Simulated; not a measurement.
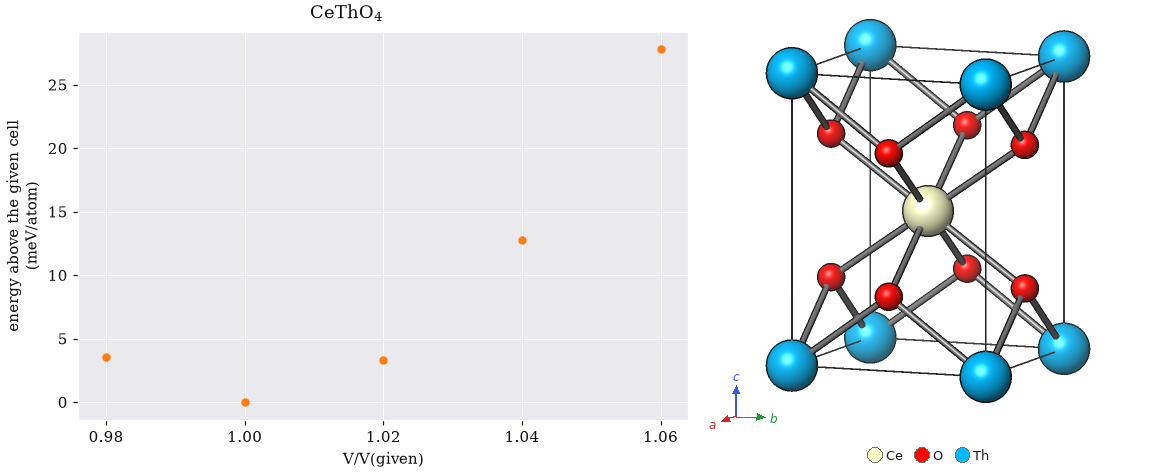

The figure shows the energy above the given cell against V/V(given) for CeThO₄, space group P4/mmm (No. 123). The conventional cell is drawn beside the plot.

The given structure:
```yaml
crystal:
  lattice:
    - [3.89823, 0.00000, 0.00000]
    - [0.00000, 3.89823, 0.00000]
    - [0.00000, 0.00000, 5.51060]
  atoms:
    - { symbol: Ce, position: [0.50000, 0.50000, 0.50000] }
    - { symbol: O, position: [0.00000, 0.50000, 0.74545] }
    - { symbol: O, position: [0.50000, 0.00000, 0.25455] }
    - { symbol: O, position: [0.00000, 0.50000, 0.25455] }
    - { symbol: O, position: [0.50000, 0.00000, 0.74545] }
    - { symbol: Th, position: [0.00000, 0.00000, 0.00000] }
```

Computed with an electronic-structure code: plane-wave density functional theory, PAW datasets, Gaussian smearing 0.05 eV: equation of state, the given zero-pressure cell scaled in volume with shape and atoms relaxed (as far as symmetry leaves them free). Level: r2SCAN with D4, no spin polarisation. The state reached is without moments.

- exact exchange fraction: 0
- fraction rule: fixed
- exchange screening: 0 1/Å
- wave cutoff: 500 eV
- k mesh: 6×6×4

V(given) is 13.96 Å³/atom.

From this curve and the settings, what does the calculation give for the pressure at the same points?

The pressure falls from 4.15 GPa at V/V(given) 0.98 to −10.09 GPa at 1.06, and changes sign near 1.00.

| V/V(given) | pressure (GPa) |
| --- | --- |
| 0.98 | 4.15 |
| 1.00 | 0.00 |
| 1.02 | −3.73 |
| 1.04 | −7.08 |
| 1.06 | −10.09 |

Limits of the calculation: no spin-orbit coupling, which matters for these elements.

Run times: 5 of the runs behind this (inputs of 6 atoms) took 18 to 26 s of wall time each (median 25 s), on 8 threads of Arm Neoverse N1. Launch command: `dft run input.yaml --threads 8 --pin off --max-ram 12288MiB --backend cpu --events-out ev --progress --plain --runs-dir out`. The hosts were shared with other jobs. The program was a development build.
